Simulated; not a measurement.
The calculation's input:

```
crystal:
  lattice:
    - [-5.1158283606, 5.1158283606, 0.0]
    - [-5.1158283606, 0.0, 5.1158283606]
    - [0.0, 5.1158283606, 5.1158283606]
  atoms:
    - { symbol: Co, position: [1.0018451221, 0.999123977, 0.4912480282], spin: 3.0 }
    - { symbol: Zr, position: [0.5, 1.0, 0.5] }
    - { symbol: Zr, position: [1.0, 0.5, 0.5] }
    - { symbol: Zr, position: [1.0, 1.0, 0.0] }
    - { symbol: Zr, position: [0.5, 0.5, 0.5] }
    - { symbol: Zr, position: [0.5, 1.0, 0.0] }
    - { symbol: Zr, position: [1.0, 0.5, 0.0] }
    - { symbol: Zr, position: [0.5, 0.5, 0.0] }
    - { symbol: O, position: [0.872541411, 0.8752163545, 0.3777151921] }
    - { symbol: O, position: [0.3790804433, 0.8681490186, 0.3705079712] }
    - { symbol: O, position: [0.8895027769, 0.371902142, 0.3776459042] }
    - { symbol: O, position: [0.8683654033, 0.8674125242, 0.8929071878] }
    - { symbol: O, position: [0.375, 0.375, 0.375] }
    - { symbol: O, position: [0.375, 0.875, 0.875] }
    - { symbol: O, position: [0.875, 0.375, 0.875] }
    - { symbol: O, position: [0.375, 0.375, 0.875] }
    - { symbol: O, position: [0.625, 0.625, 0.125] }
    - { symbol: O, position: [0.125, 0.625, 0.125] }
    - { symbol: O, position: [0.625, 0.125, 0.125] }
    - { symbol: O, position: [0.625, 0.625, 0.625] }
    - { symbol: O, position: [0.1286004858, 0.1237883048, 0.116793549] }
    - { symbol: O, position: [0.1253174621, 0.6218615861, 0.6222655382] }
    - { symbol: O, position: [0.631273598, 0.1229423127, 0.6255644104] }
    - { symbol: O, position: [0.1207160089, 0.1246477259, 0.6266011994] }
  host:
    lattice:
      - [0.0, 2.5579141803, 2.5579141803]
      - [2.5579141803, 0.0, 2.5579141803]
      - [2.5579141803, 2.5579141803, 0.0]
    atoms:
      - { symbol: Zr, position: [0.0, 0.0, 0.0] }
      - { symbol: O, position: [0.25, 0.25, 0.25] }
      - { symbol: O, position: [0.75, 0.75, 0.75] }
basis:
  ecutwfc: 420
  xc_grid: 2
kpoints:
  mp_grid: { grid: [2, 2, 2], shift: [0.0, 0.0, 0.0] }
hamiltonian:
  xc: pbe
scf:
  occupations: { method: gaussian, width: 0.01 }
output:
  forces: true
  stress: false
  eigenvalues: true
  populations: true
  charged_corrections:
    defect_position: [1.0, 1.0, 0.5]
    epsilon: [[48.3206, 0.0, 0.0], [0.0, 48.3206, 0.0], [0.0, 0.0, 48.3206]]
  write_density: true
  write_potential: true
  elf: true
  volumetric_format: npy
magnetization:
  spin_polarized: true
relax:
  adjacent_minimum: "off"
  f_tol: 0.025
  max_steps: 45
```

Launched as:

```sh
dft run input.yaml --threads 4 --pin off --max-ram 10240MiB --backend cpu --events-out ev --progress --plain --runs-dir out
```

The fields are those of the run's last geometry, not of the input's.

Spin-polarised.

The calculation used DFT PBE, scalar-relativistic, plane waves, PAW.

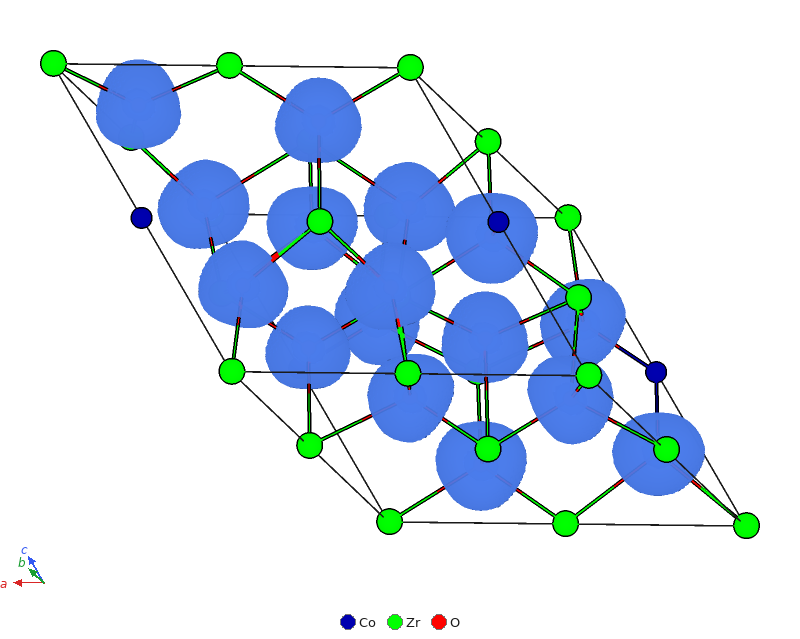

Zr$_{7}$CoO$_{16}$ (cell with a defect). Isosurface of the ELF at 0.65 (blue), seen at an oblique angle. Only the valence region is drawn (cores and ρ < 0.01 e/Å³ removed). Sticks mark near contacts.

In a PAW calculation such maps are meaningful between the atoms, not at the nuclei.

Question: Describe the localisation domains.

Answer: At this value the surface marks out 16 regions wrapped around O (the valence shell of each), counted in one cell of 24 atoms. Any copies at cell faces, edges or corners count once. Profiles from the grid: Co–O (1.86 Å): the ELF peaks at about 0.80 in the valence shell of O, 0.6 Å from its nucleus, and is about 0.25 at the midpoint; no shared electron pair shows on this line. Zr–O (1.99 Å): the ELF peaks at about 0.85 in the valence shell of O, 0.6 Å from its nucleus, and drops to about 0.25 between the two atoms; no localised pair shows between them.

Cost: a run of the PBE relaxation behind this (24 atoms in its input) took 2.8 min on 4 threads of Arm Neoverse V1, with a peak memory of 1.3 GiB. The machine was shared, and the program was a development build.
